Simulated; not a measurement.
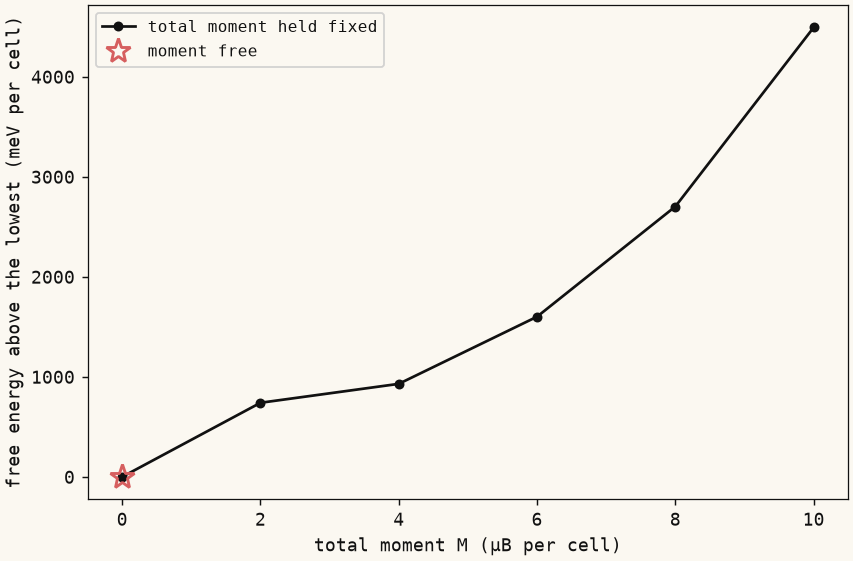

Fixed-spin-moment scan.
FeSe₂ (Pnnm, 6 atoms in the cell); DFT, r2SCAN, PAW, plane waves, scalar-relativistic; cutoff 500 eV, 5×4×6 k-mesh, Fermi–Dirac smearing of 0.05 eV, collinear spins.

Question: Which total moment is preferred in this cell?

Answer: Among the held moments the energy is lowest at M = 0 μB. The best free run ends at M = 0.0 μB, at or below every held value. Antiparallel orders weren't tried, and these are the states found from these starts; lower ones may exist.

Timing: 8 timed runs behind this (inputs of 6 atoms) took 18 s to 5.6 min of wall time each (median 53 s), on 2 threads (processor not recorded). The program was a development build.
